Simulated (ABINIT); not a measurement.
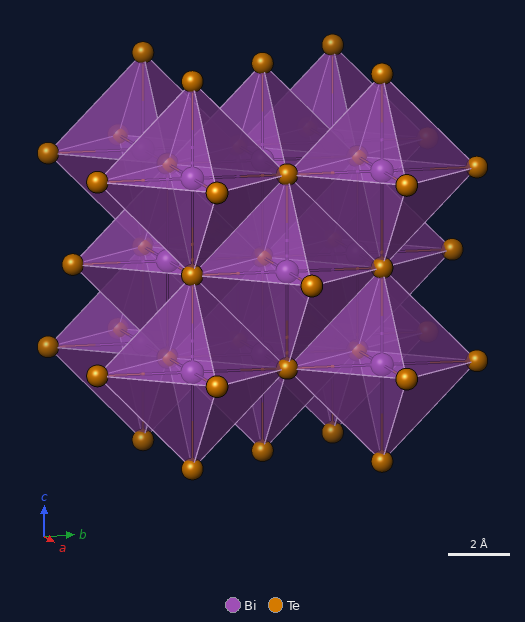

**Figure 1.** The input geometry (polyhedral view of the cell 4 times as large as that of the calculation, set on its symmetry axes, seen slightly off an axis; polyhedra are completed across the faces of the cell). An atom can appear more than once, as a periodic image.

**Run report: BiTe, phonon calculation (part 1 of 2)**

System: BiTe (Fm-3m, 2 atoms in the cell).
Method: Kohn-Sham DFT of a periodic cell, LDA, PseudoDojo NC SR LDA v0.4.1 standard, no spin polarisation (ABINIT 10.8.3).

The structure derives from an entry of the Crystallography Open Database.

The input
```
# Datasets
ndtset 2

# Pseudopotentials
pp_dirpath "./"
pseudos "Bi.upf, Te.upf"

# Structure
acell 4.5749808743 4.5749808743 4.5749808743 Angstrom
rprim
     0.0000000000     0.7071067812     0.7071067812
     0.7071067812     0.0000000000     0.7071067812
     0.7071067812     0.7071067812     0.0000000000
ntypat 2
znucl 83 52
natom 2
typat 1 2
xred
            0.0            0.0            0.0
            1/2            1/2            1/2

# Plane-wave basis
ecut 952.398519 eV

# k points
ngkpt 4 4 4
nshiftk 4
shiftk
     0.5000000000     0.5000000000     0.5000000000
     0.5000000000     0.0000000000     0.0000000000
     0.0000000000     0.5000000000     0.0000000000
     0.0000000000     0.0000000000     0.5000000000

# Exchange and correlation
ixc 7

# Bands and occupations
nband 24
occopt 3
tsmear 0.05 eV

# SCF cycle
nstep 80

# Output
prteig 0
prtebands 0
prtwf 0
prtden 0
prtpot 0

# Dataset 1: ground state
kptopt1 1
tolvrs1 1.0e-15
prtwf1 1
tolwfr1 1.0e-14
nbdbuf1 4
nline1 6

# Dataset 2: response at q = 0 to atomic displacements
rfphon2 1
rfatpol2 1 2
rfdir2 1 1 1
getwfk2 1
kptopt2 2
nqpt2 1
qpt2 0.0 0.0 0.0
tolvrs2 1.0e-8
```

File mrgddb.in
```
merged_DDB
BiTe
2
runo_DS1_DDB
runo_DS2_DDB
```

File anaddb.abi
```
ddb_filepath "merged_DDB"
output_file "anaddb.abo"
outdata_prefix "ana"
asr 1
chneut 0
dipdip 0
dieflag 0
enunit 0
eivec 1
nph1l 1
qph1l 0.0 0.0 0.0 1.0
```

Launched with:
```bash
mpirun --bind-to none -np 4 abinit run.abi > log 2>&1
mrgddb < mrgddb.in > mrgddb.log 2>&1
anaddb anaddb.abi > anaddb.log 2>&1
```

Log
```
.Version 10.8.3 of ABINIT
 DATASET    1 : space group Fm -3 m (#225); Bravais cF (face-center cubic)
================================================================================
 Values of the parameters that define the memory need for DATASET  1.
     intxc =       0    ionmov =       0      iscf =       7    lmnmax =       6
     lnmax =       6     mgfft =      48  mpssoang =       3    mqgrid =    3001
     natom =       2  nloc_mem =       1    nspden =       1   nspinor =       1
    nsppol =       1      nsym =      48    n1xccc =    2501    ntypat =       2
    occopt =       3   xclevel =       1
       mpw =        4540          nfft =      110592          nkpt =          10
================================================================================
================================================================================

 DATASET    2 : space group Fm -3 m (#225); Bravais cF (face-center cubic)
================================================================================
 Values of the parameters that define the memory need for DATASET  2 (RF).
     intxc =       0      iscf =       7    lmnmax =       6     lnmax =       6
     mgfft =      48  mpssoang =       3    mqgrid =    3001     natom =       2
  nloc_mem =       1    nspden =       1   nspinor =       1    nsppol =       1
      nsym =      48    n1xccc =    2501    ntypat =       2    occopt =       3
   xclevel =       1
      nfft =      110592          nkpt =         128
================================================================================
================================================================================

--------------------------------------------------------------------------------
------------- Echo of variables that govern the present computation ------------
--------------------------------------------------------------------------------
 -outvars: echo values of preprocessed input variables --------
            acell      8.6454608837E+00  8.6454608837E+00  8.6454608837E+00 Bohr
              amu      2.08980370E+02  1.27600000E+02
             ecut      3.50000000E+01 Hartree
           getwfk1          0
           getwfk2          1
              ixc           7
           jdtset        1    2
                       outvar_i_n : Printing only first  50 k-points.
           kptopt1          1
           kptopt2          2
         kptrlatt        4   -4    4     -4    4    4     -4   -4    4
          kptrlen      4.89061121E+01
            natom           2
            nband1         24
            nband2         24
           nbdbuf1          4
           nbdbuf2          2
           ndtset           2
            ngfft          48      48      48
             nkpt1         10
             nkpt2        128
            nline1          6
            nline2          4
             nqpt1          0
             nqpt2          1
            nstep          80
             nsym          48
           ntypat           2
                       prtocc : prtvol=0, do not print more k-points.
           occopt           3
        optdriver1          0
        optdriver2          1
           prtden           0
        prtebands           0
           prteig           0
            prtwf1          1
            prtwf2          0
           rfphon1          0
           rfphon2          1
            rprim      0.0000000000E+00  7.0710678120E-01  7.0710678120E-01
                       7.0710678120E-01  0.0000000000E+00  7.0710678120E-01
                       7.0710678120E-01  7.0710678120E-01  0.0000000000E+00
           shiftk      5.00000000E-01  5.00000000E-01  5.00000000E-01
          spgroup         225
           tolvrs1     1.00000000E-15
           tolvrs2     1.00000000E-08
           tolwfr1     1.00000000E-14
           tolwfr2     0.00000000E+00
           tsmear      1.83746611E-03 Hartree
            typat      1  2
                       outvars : Printing only first  50 k-points.
           xangst      0.0000000000E+00  0.0000000000E+00  0.0000000000E+00
                       3.2350000001E+00  3.2350000001E+00  3.2350000001E+00
            xcart      0.0000000000E+00  0.0000000000E+00  0.0000000000E+00
                       6.1132640175E+00  6.1132640175E+00  6.1132640175E+00
             xred      0.0000000000E+00  0.0000000000E+00  0.0000000000E+00
                       5.0000000000E-01  5.0000000000E-01  5.0000000000E-01
            znucl       83.00000   52.00000

================================================================================

 chkinp: Checking input parameters for consistency, jdtset=   1.

 chkinp: Checking input parameters for consistency, jdtset=   2.

================================================================================
== DATASET  1 ==================================================================

--- !DatasetInfo
iteration_state: {dtset: 1, }
dimensions: {natom: 2, nkpt: 10, mband: 24, nsppol: 1, nspinor: 1, nspden: 1, mpw: 4540, }
cutoff_energies: {ecut:  35.0, pawecutdg:  -1.0, }
electrons: {nelect:   3.10000000E+01, charge:   0.00000000E+00, occopt:   3.00000000E+00, tsmear:   1.83746611E-03, }
meta: {optdriver: 0, ionmov: 0, optcell: 0, iscf: 7, paral_kgb: 0, }
...

 Exchange-correlation functional for the present dataset will be:
  LDA: Perdew-Wang 92 LSD fit to Ceperley-Alder data - ixc=7
  J.P.Perdew and Y.Wang, PRB 45, 13244 (1992)

 Real(R)+Recip(G) space primitive vectors, cartesian coordinates (Bohr,Bohr^-1):
 R(1)=  0.0000000  6.1132640  6.1132640  G(1)= -0.0817894  0.0817894  0.0817894
 R(2)=  6.1132640  0.0000000  6.1132640  G(2)=  0.0817894 -0.0817894  0.0817894
 R(3)=  6.1132640  6.1132640  0.0000000  G(3)=  0.0817894  0.0817894 -0.0817894
 Unit cell volume ucvol=  4.5692977E+02 bohr^3
 Angles (23,13,12)=  6.00000000E+01  6.00000000E+01  6.00000000E+01 degrees

 getcut: wavevector=  0.0000  0.0000  0.0000  ngfft=  48  48  48
         ecut(hartree)=     35.000   => boxcut(ratio)=   2.08475

--- Pseudopotential description ------------------------------------------------
- pspini: atom type   1  psp file is ./Bi.upf
  83.00000  15.00000  180309                  znucl, zion, pspdat
12 -1012 2 -1 1454                            pspcod,pspxc,lmax,lloc,mmax
     nproj     2     2     2

- pspini: atom type   2  psp file is ./Te.upf
  52.00000  16.00000  180309                  znucl, zion, pspdat
12 -1012 2 -1 1278                            pspcod,pspxc,lmax,lloc,mmax
     nproj     2     2     2

   2.44474888E+03                                ecore*ucvol(ha*bohr**3)
--------------------------------------------------------------------------------

================================================================================

--- !BeginCycle
iteration_state: {dtset: 1, }
solver: {iscf: 7, nstep: 80, nline: 6, wfoptalg: 0, }
tolerances: {tolwfr: 1.00E-14, tolvrs: 1.00E-15, }
...

     iter   Etot(hartree)      deltaE(h)  residm     vres2
 ETOT  1  -186.53052796718    -1.865E+02 1.685E-02 2.143E+01
 ETOT  2  -186.55541986109    -2.489E-02 5.321E-08 4.575E+00
 ETOT  3  -186.55586953156    -4.497E-04 1.194E-05 1.720E-02
 ETOT  4  -186.55587144117    -1.910E-06 2.958E-08 6.803E-04
 ETOT  5  -186.55587148778    -4.661E-08 1.411E-09 3.174E-05
 ETOT  6  -186.55587148940    -1.625E-09 6.679E-11 2.251E-06
 ETOT  7  -186.55587148959    -1.879E-10 4.788E-12 6.752E-09
 ETOT  8  -186.55587148958     6.082E-12 2.367E-14 8.456E-10
 ETOT  9  -186.55587148959    -8.811E-12 7.849E-15 2.299E-11
 ETOT 10  -186.55587148958     9.436E-12 8.536E-15 5.416E-13
 ETOT 11  -186.55587148958     3.070E-12 8.671E-15 2.024E-14
 ETOT 12  -186.55587148959    -5.258E-12 8.703E-15 5.454E-16

 At SCF step   12  max residual=  8.70E-15 < tolwfr=  1.00E-14 AND vres2   =  5.45E-16 < tolvrs=  1.00E-15 =>converged.

 Cartesian components of stress tensor (hartree/bohr^3)
  sigma(1 1)=  1.01948741E-04  sigma(3 2)=  0.00000000E+00
  sigma(2 2)=  1.01948741E-04  sigma(3 1)=  0.00000000E+00
  sigma(3 3)=  1.01948741E-04  sigma(2 1)=  0.00000000E+00

--- !ResultsGS
iteration_state: {dtset: 1, }
comment   : Summary of ground state results
lattice_vectors:
- [  0.0000000,   6.1132640,   6.1132640, ]
- [  6.1132640,   0.0000000,   6.1132640, ]
- [  6.1132640,   6.1132640,   0.0000000, ]
lattice_lengths: [   8.64546,    8.64546,    8.64546, ]
lattice_angles: [ 60.000,  60.000,  60.000, ] # degrees, (23, 13, 12)
lattice_volume:   4.5692977E+02
convergence: {deltae: -5.258E-12, res2:  5.454E-16, residm:  8.703E-15, diffor: null, }
etotal    :  -1.86555871E+02
entropy   :   0.00000000E+00
fermie    :   1.83228856E-01
cartesian_stress_tensor: # hartree/bohr^3
- [  1.01948741E-04,   0.00000000E+00,   0.00000000E+00, ]
- [  0.00000000E+00,   1.01948741E-04,   0.00000000E+00, ]
- [  0.00000000E+00,   0.00000000E+00,   1.01948741E-04, ]
pressure_GPa:  -2.9994E+00
xred      :
- [  0.0000E+00,   0.0000E+00,   0.0000E+00, Bi]
- [  5.0000E-01,   5.0000E-01,   5.0000E-01, Te]
cartesian_forces: # hartree/bohr
- [ -0.00000000E+00,  -0.00000000E+00,  -0.00000000E+00, ]
- [ -0.00000000E+00,  -0.00000000E+00,  -0.00000000E+00, ]
force_length_stats: {min:   0.00000000E+00, max:   0.00000000E+00, mean:   0.00000000E+00, }
...

 Integrated electronic density in atomic spheres:
 ------------------------------------------------
 Atom  Sphere_radius  Integrated_density
    1        2.00000         10.72696970
    2        2.00000         11.94597621
================================================================================

 ----iterations are completed or convergence reached----

 Mean square residual over all n,k,spin=   31.400E-16; max=  87.026E-16
 reduced coordinates (array xred) for    2 atoms
       0.000000000000      0.000000000000      0.000000000000
       0.500000000000      0.500000000000      0.500000000000
 rms dE/dt=  0.0000E+00; max dE/dt=  0.0000E+00; dE/dt below (all hartree)
    1       0.000000000000      0.000000000000      0.000000000000
    2       0.000000000000      0.000000000000      0.000000000000

 cartesian coordinates (angstrom) at end:
    1      0.00000000000000     0.00000000000000     0.00000000000000
    2      3.23500000007783     3.23500000007784     3.23500000007784

 cartesian forces (hartree/bohr) at end:
    1     -0.00000000000000    -0.00000000000000    -0.00000000000000
    2     -0.00000000000000    -0.00000000000000    -0.00000000000000
 frms,max,avg= 0.0000000E+00 0.0000000E+00   0.000E+00  0.000E+00  0.000E+00 h/b

 cartesian forces (eV/Angstrom) at end:
    1     -0.00000000000000    -0.00000000000000    -0.00000000000000
    2     -0.00000000000000    -0.00000000000000    -0.00000000000000
 frms,max,avg= 0.0000000E+00 0.0000000E+00   0.000E+00  0.000E+00  0.000E+00 e/A
 length scales=  8.645460883693  8.645460883693  8.645460883693 bohr
              =  4.574980874300  4.574980874300  4.574980874300 angstroms
 Fermi (or HOMO) energy (hartree) =   0.18323   Average Vxc (hartree)=  -0.37411
 Eigenvalues (hartree) for nkpt=  10  k points:
 kpt#   1, nband= 24, wtk=  0.09375, kpt= -0.1250 -0.2500  0.0000 (reduced coord)
  -1.18229   -1.18229   -1.18223   -1.18222   -1.18222   -0.66164   -0.66147   -0.66124
  -0.66111   -0.66109   -0.29682   -0.15530    0.07568    0.07689    0.12339    0.17407
   0.25111    0.25366    0.32580    0.41096    0.41789    0.45905    0.47558    0.53143
      occupation numbers for kpt#   1
   2.00000    2.00000    2.00000    2.00000    2.00000    2.00000    2.00000    2.00000
   2.00000    2.00000    2.00000    2.00000    2.00000    2.00000    2.00000    1.98642
   0.00000    0.00000    0.00000    0.00000    0.00000    0.00000    0.00000    0.00000
 prteigrs : prtvol=0 or 1, do not print more k-points.
```

Time and hardware: the LDA phonon run behind this took 56 s on 4 MPI ranks of Intel Xeon 6975P-C (Granite Rapids). The host was shared with other jobs, which can slow a run.
